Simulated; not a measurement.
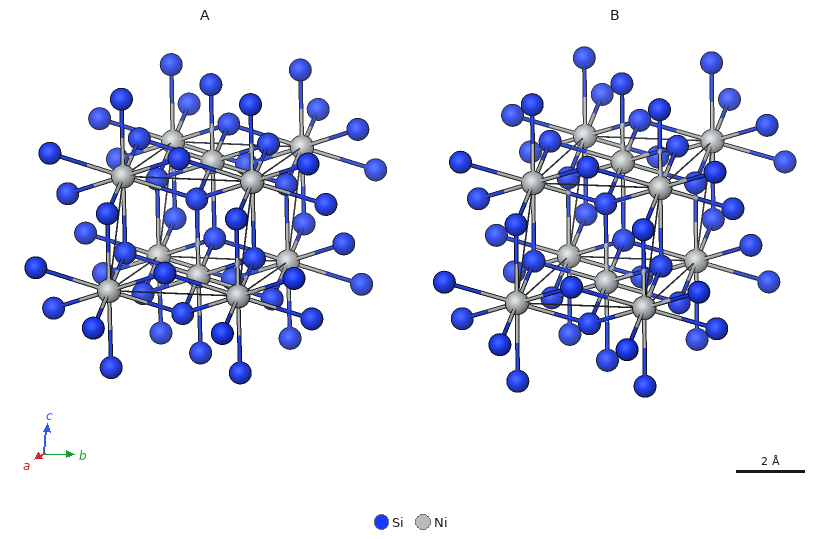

Two geometries of a crystal of Si2Ni (set up in P1), drawn at one scale. One is the start of a relaxation, the other its converged end. The picture is a ball-and-stick view of the larger cell on standard axes (2 times the calculation's cell), seen slightly off an axis.

Level of theory: DFT PBE, scalar-relativistic, plane waves, PAW. Set-up: plane-wave cutoff 420 eV; k-point mesh 10 × 10 × 10; occupations gaussian; smearing width 0.15 eV; no spin polarisation; cell and atoms relaxed; force threshold 0.01 eV/Å; at most 80 steps.

> Which of the two is the end point?

Structure B is the relaxed one. Case: cell sheared at random, sigma 0.03, atoms nudged by 0.01 Å; relaxed back. After 4 accepted moves (6 points after the start) the energy has fallen by 43.5 meV per atom. The largest force component goes from 0.49 to under 0.0001 eV/Å. Pressure: 1.56 GPa at the start and 0.00 GPa at the end. At 2 points the geometry stayed and the basis and grid were re-selected for the new cell (energy shift of 0.3 meV per atom at most each time). The atom that moves furthest relative to the cell is a Si atom (0.012 Å roughly along −c). By element the largest moves are Si 0.012 Å, Ni 0.006 Å. The volume changes by +0.2 %, with a 6.595 → 6.669 Å (+1.1 %), b 3.913 → 3.850 Å (−1.6 %), c 3.635 → 3.850 Å (+5.9 %), α 90.6° → 90.0°, β 120.8° → 125.3°, γ 89.1° → 90.0°. Near-neighbour distances that change, for instance: Ni–Si 2.263 → 2.358 Å, Ni–Si 2.435 → 2.358 Å, Ni–Si 2.403 → 2.358 Å, Ni–Si 2.342 → 2.358 Å. Among the angles between lasting bonds that change: Ni–Si–Ni 104.2° → 109.5°, Ni–Si–Ni 112.6° → 109.5°, Ni–Si–Ni 112.0° → 109.5°. Within 0.06 Å the space group is C2/m at the start and Fm-3m at the end; at a tighter tolerance it can be lower.

Time and hardware: a run of the PBE cell relaxation behind this (3 atoms in its input) needed 4.4 min of wall time on one thread of Arm Neoverse V2, with a peak memory of 0.66 GiB. The command was `dft run input.yaml --threads 1 --pin off --max-ram 2560MiB --backend cpu --events-out ev --progress --plain --runs-dir out`. The host was shared with other jobs. The program was a development build.
